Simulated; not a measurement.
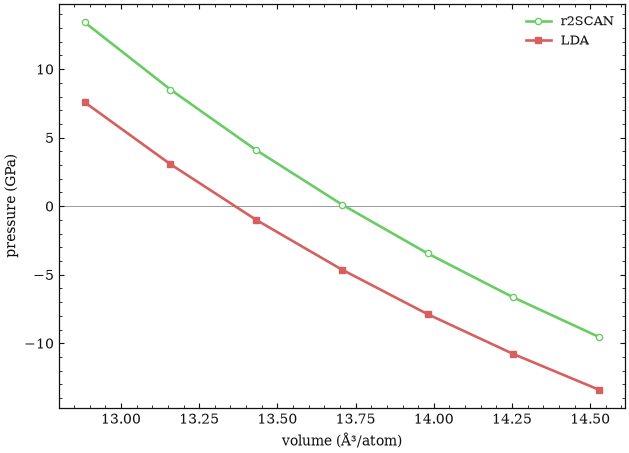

The plot gives the computed pressure against volume, with one curve for each functional, for Al₂Ru (space group I4/mmm).

How it was computed, with an electronic-structure code: plane-wave DFT, no spin polarisation; energies at scaled volumes of the given cell, shape and fractions fixed, counted from the fit's minimum, third-order Birch-Murnaghan fit. All runs: no spin polarisation.

- k mesh: 12×12×12
- occupations: Fermi–Dirac
- smearing width: 0.05 eV
- potentials: built-in PAW

Settings that differ: r2SCAN: density cutoff 2000 eV, wave cutoff 500 eV; LDA: density cutoff 1680 eV, wave cutoff 420 eV.

Question: Order the curves by fitted equilibrium volume, smallest first.

Answer: LDA 13.362, r2SCAN 13.715 Å³/atom.

Question: Order the curves by fitted bulk modulus, smallest first.

Answer: r2SCAN 187.6, LDA 192.3 GPa.

Question: For r2SCAN: how does the pressure vary with volume?

Answer: It falls from 13.41 GPa at volume 12.88 Å³/atom to −9.55 GPa at 14.53 Å³/atom, and changes sign near 13.72 Å³/atom.

Question: For LDA: read off the course of the pressure.

Answer: It falls from 7.58 GPa at volume 12.88 Å³/atom to −13.40 GPa at 14.53 Å³/atom, and changes sign near 13.36 Å³/atom.

Keep in mind: shape and atomic fractions are frozen while scaling, which makes layered, chain and framework solids too stiff.

Wall-clock times with 3 atoms in the input: LDA single point (7 runs), 2 to 3.6 s each; r2SCAN single point (7 runs), 5.8 to 9.1 s each; LDA equation of state, 20 s; r2SCAN equation of state, 44 s. They ran on 2 threads of Arm Neoverse V2. The times give a sense of scale, and aren't a controlled comparison. The hosts were shared, and the program was a development build.
